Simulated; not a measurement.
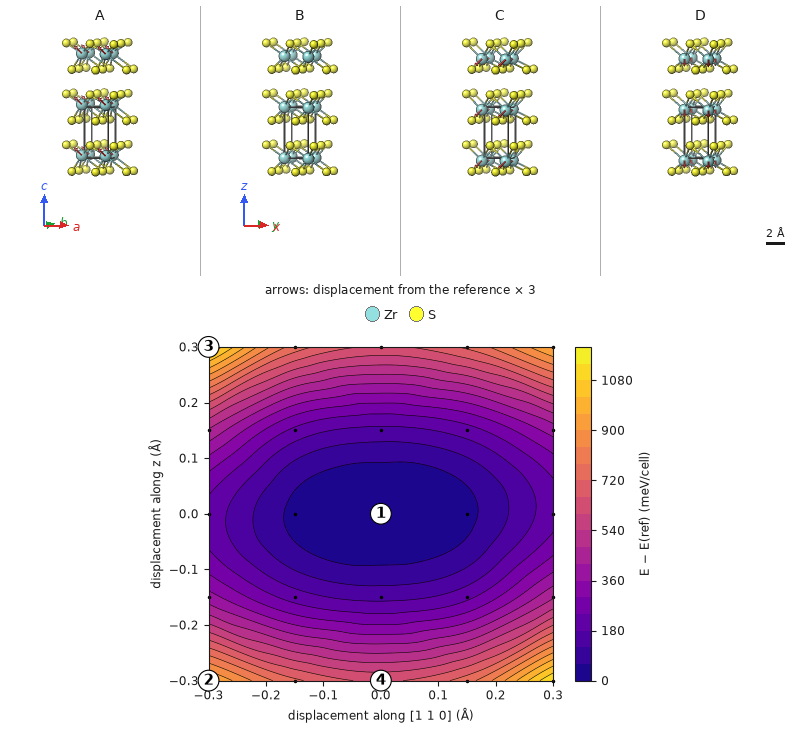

Crystalline ZrS2 (P-3m1): the Zr atom (one in each cell of 3 atoms) is moved over the plane of the Cartesian directions [1 1 0] and z, all else fixed. The map is interpolated between the computed points (dots). The frames are shuffled; each belongs to one numbered point. Style: ball-and-stick. Shown: the cell of the calculation, repeated 1 × 1 × 2 with one cell outlined, nearly along the normal of the scanned plane. Red arrows: displacements from the reference.

The calculation used DFT PBE+D3(BJ), scalar-relativistic, plane waves, PAW. (plane-wave cutoff 420 eV; k-point mesh 12 × 12 × 6; occupations gaussian; smearing width 0.05 eV; no spin polarisation). Energies (free energies at the smearing named) are counted from the relaxed crystal.

### Which frame belongs to which numbered point?

Point 1 is frame B, at (0.00, 0.00) and 0 meV/cell; 2 is frame C, at (−0.30, −0.30) and 971 meV/cell; 3 is frame A, at (−0.30, 0.30) and 1144 meV/cell; 4 is frame D, at (0.00, −0.30) and 651 meV/cell. In pairs of (displacement along [1 1 0] (Å); displacement along z (Å)): the lowest computed point lies at (0.00, 0.00) (0 meV/cell), the highest at (−0.30, 0.30), (0.30, −0.30) (1144 meV/cell).  Over the ranges scanned the energy rises more along the second axis, the displacement along z.

Timing: 13 of the runs behind this (PBE+D3(BJ) single point; inputs of 3 atoms) took 4.1 to 25 s of wall time each (median 18 s), on 1 to 2 threads of AMD EPYC 7R43 (Zen 3). Launch command of the longest: `dft run input.yaml --threads 2 --pin off --max-ram 5120MiB --backend cpu --events-out ev --progress --plain --runs-dir out`. The hosts were shared, and the program was a development build.
